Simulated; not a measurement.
Cell and atoms:

```xyz
12
Lattice="4.4985 0.0000 0.0000 0.0000 5.4400 0.0000 0.0000 0.0000 4.8412" Properties=species:S:1:pos:R:3 pbc="T T T"
Ti    0.0000    0.9466    1.2103
Ti    2.2493    1.7734    3.6309
Ti    0.0000    4.4934    3.6309
Ti    2.2493    3.6666    1.2103
O     1.2215    2.0796    2.0264
O     1.0277    0.6403    4.4469
O     3.4708    0.6403    2.8148
O     3.2770    2.0796    0.3942
O     3.2770    3.3603    2.8148
O     3.4708    4.7996    0.3942
O     1.0277    4.7996    2.0264
O     1.2215    3.3603    4.4469
```

Work out the structure from the coordinates.

The structure is one of TiO₂. Its lattice is primitive orthorhombic, its space group Pbcn (No. 60). The cell has 12 atoms, namely 4 Ti, 8 O. The coordination shell of Ti holds six O in a distorted octahedral arrangement at 1.86 to 2.06 Å. About every O there are three Ti at 1.86 to 2.06 Å. Not all metal-metal contacts are counted. The bonds build a three-dimensional framework.

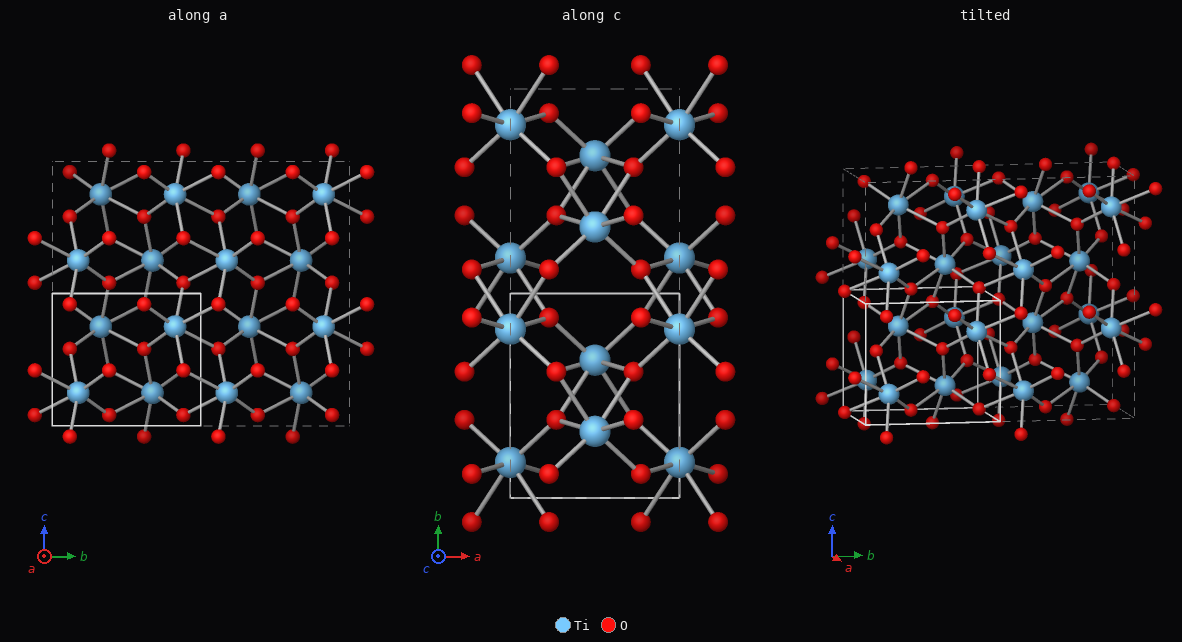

Ball-and-stick representation of a periodic structure, projected along the a axis, along the c axis and slightly off an axis. The solid box is one conventional unit cell, and 1×2×2 cells are shown. Some neighbours outside the box are added. Colours: titanium blue, oxygen red.

Its origin is a structure as deposited in the Crystallography Open Database. What is shown is the relaxed result from DFT LDA, scalar-relativistic, plane waves, PAW.

A run of the LDA cell relaxation behind this (12 atoms in its input) took 2.6 min of wall time on 2 threads of Intel Xeon Platinum 8259CL (Skylake/Cascade Lake), with a peak memory of 0.7 GiB. Launch command: `dft run input.yaml --threads 2 --pin off --max-ram 5120MiB --backend cpu --events-out ev --progress --plain --runs-dir out`. The host was shared, so the time is rough. The program was a development build.
